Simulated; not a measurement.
**Mo₆Se₁₃ (charge +1): geometry relaxation (part 5 of 5)**

Continued. System: Mo₆Se₁₃ (defect cell, 38 atoms in the cell, total charge +1). Method: DFT PBE, scalar-relativistic, plane waves, PAW, spin-polarised; cutoff 420 eV, 2×2×2 k-mesh, Gaussian smearing of 0.01 eV, collinear spins. The structure derives from a Materials Project entry. It belongs to a series of runs on one base structure; here: Mo vacancy (site a), charge +1, atoms relaxed at the host's cell.

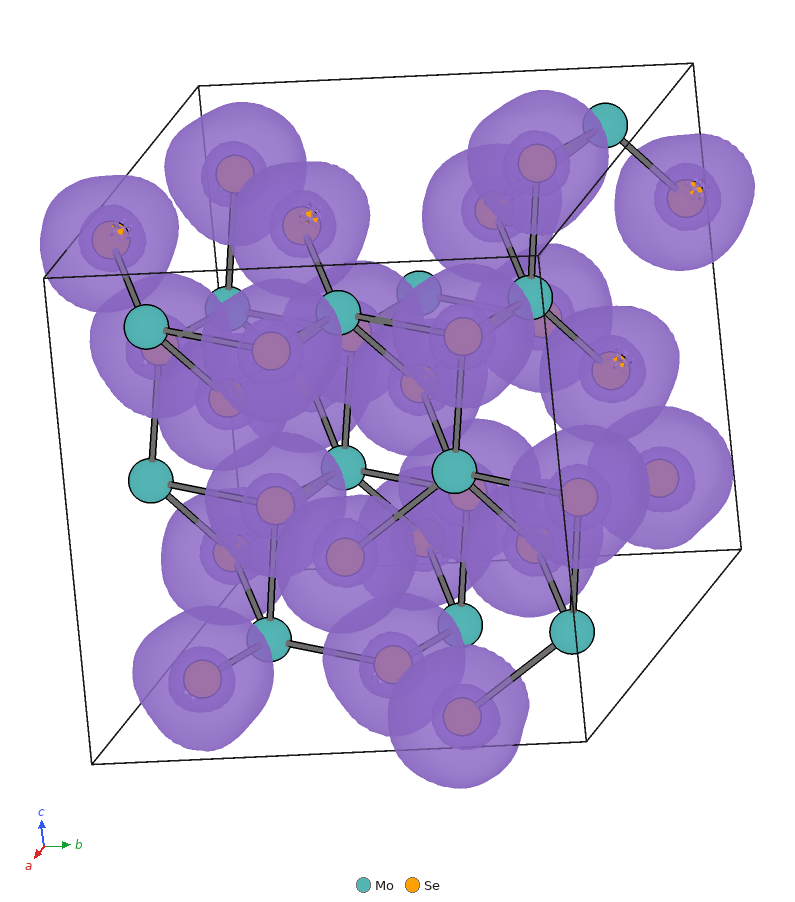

*Isosurface of the ELF at 0.65 (purple), seen slightly off an axis. Core shells and regions of very low density are left out. Sticks mark near contacts. The outline is the calculation cell.*

Values along some short contacts: Mo–Se (2.52 Å): the ELF is about 0.50 at the midpoint. The fields are those of the smooth PAW valence density.

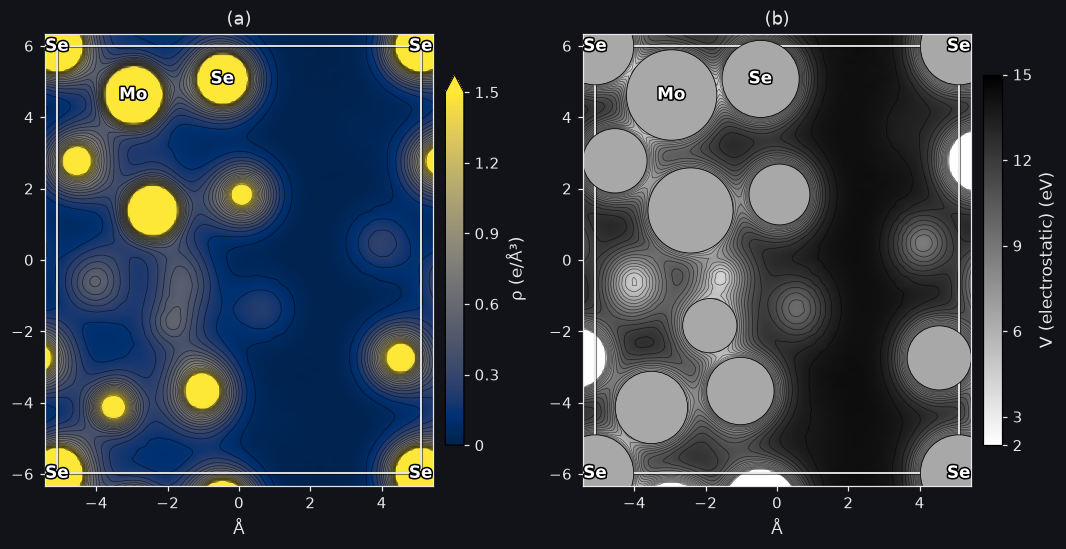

*(a) valence charge density (pseudo); (b) electrostatic potential energy of an electron on the (101) plane of the calculation cell. Grey discs, where drawn, cover atomic cores.*

Mo–Se (2.54 Å): ρ is about 0.52 e/Å³ halfway. The density dies away to nearly zero in the voids. Outside the cores the potential energy rises away from the atoms and is highest about 2.4 Å from the nearest atoms; outside the discs it spans about 12 eV, and its zero is arbitrary.

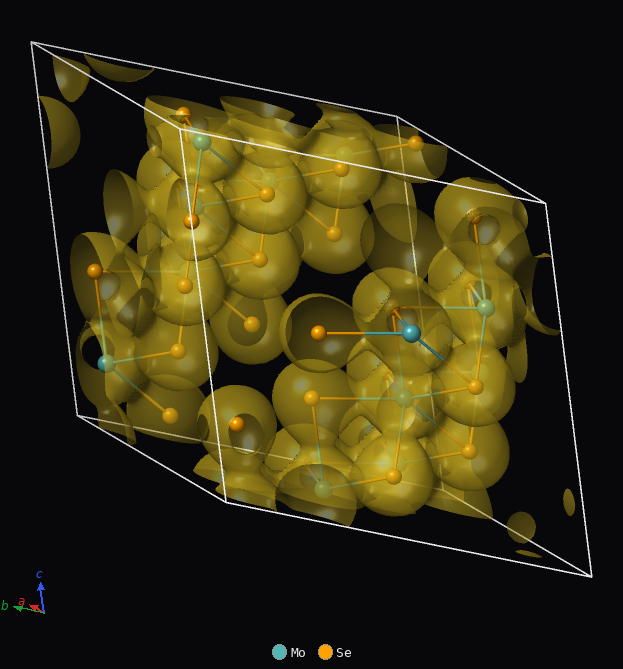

*Isosurface of the valence pseudo-density at 0.4 e/Å³ (yellow), seen at an oblique angle. Sticks mark near contacts. The outline is the calculation cell.*

At this value the density is joined into sheets; it holds about 85 % of the electrons treated as valence (semicore included). On the grid the lowest density along these lines, outside the cores, is 0.55 e/Å³ (Mo–Se, 2.52 Å).

**Summary**

```tsv
quantity	value
outcome	converged
electrons treated	583
free energy	−201698.4159 eV
Fermi energy	9.249 eV
gap on the k-point mesh	none (metallic)
net moment of the cell	1.50 μB
integrated absolute moment	1.64 μB
final volume	930.72 Å³
largest force (length of the vector) at the end	0.008 eV/Å
wall time	4.1 min (CPU time 16 min)
peak memory	5.7 GiB
```

**Remarks**

The cell is charged and computed with a neutralising background, so its energy and pressure depend on the cell and aren't those of a real crystal.

Hardware used: 4 threads of Intel Xeon 6975P-C (Granite Rapids). The machine was shared, and the program was a development build.
